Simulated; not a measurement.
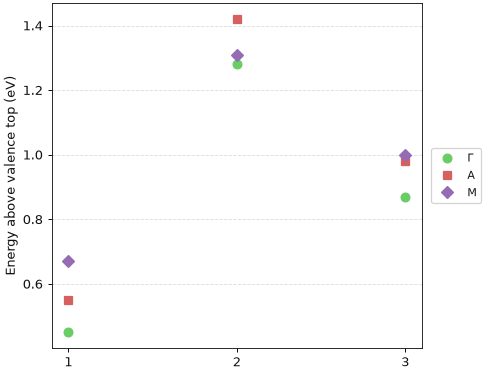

Lowest conduction level at each named k point, counted from the valence-band top at Γ, by several methods on one cell of CaZn$_{2}$As$_{2}$, space group P-3m1, 5 atoms in the cell, relaxed with r2SCAN; a = 4.147 Å, c = 6.988 Å (hexagonal axes). All runs are without spin-orbit coupling and carry no moments. The names follow the standardised cell of this lattice; in reduced coordinates of the cell that was run, A is (0, 0, 0.5) and M is (0.5, 0, 0).

**Which column is which method? They are HSE06, PBE and r2SCAN.**

1 is PBE; 2 is HSE06; 3 is r2SCAN.

| method | program | Γ (eV) | A (eV) | M (eV) |
| --- | --- | --- | --- | --- |
| PBE | unnamed code | 0.45 | 0.55 | 0.67 |
| r2SCAN | unnamed code | 0.87 | 0.98 | 1.00 |
| HSE06 | unnamed code | 1.28 | 1.42 | 1.31 |

**Does HSE06 shift these levels rigidly from PBE?**

The shifts are +0.83 eV at Γ, +0.87 eV at A and +0.64 eV at M, and at points that aren't plotted +0.70 eV (L), +0.61 eV (K) and +0.76 eV (H): over the named points that both runs hold, a spread of 0.26 eV on a mean of 0.73 eV, so one shift doesn't describe them.

Settings. PBE: built-in PAW set, 12×12×4 k mesh, 420 eV cutoff, Fermi-Dirac smearing of 0.02 eV. r2SCAN: built-in PAW set, 12×12×4 k mesh, 500 eV cutoff, fixed occupations. HSE06: built-in PAW set, 6×6×2 k mesh, 420 eV cutoff, fixed occupations.

Spin-orbit coupling is left out, which matters for As. LDA, GGA and most meta-GGA functionals understate gaps. r2SCAN and HSE06: the PAW data sets were made with another functional. HSE06: the k mesh is coarse, so the values aren't converged, least of all with exact exchange. The names follow the standardised cell of this lattice; in reduced coordinates of the cell that was run, L is (0.5, 0, 0.5), K is (0.333, 0.333, 0) and H is (0.333, 0.333, 0.5).

Wall-clock times with 5 atoms in the input: PBE single point, 6.4 s; r2SCAN single point, 12 s; HSE06 single point, 65 s. They ran on 4 threads of Arm Neoverse V1. Launch command: `dft run input.yaml --threads 4 --pin off --max-ram 4608MiB --backend cpu --events-out ev --progress --plain --runs-dir out`. The times give a sense of scale, and aren't a controlled comparison. The hosts were shared, so the times are rough. The program was a development build.
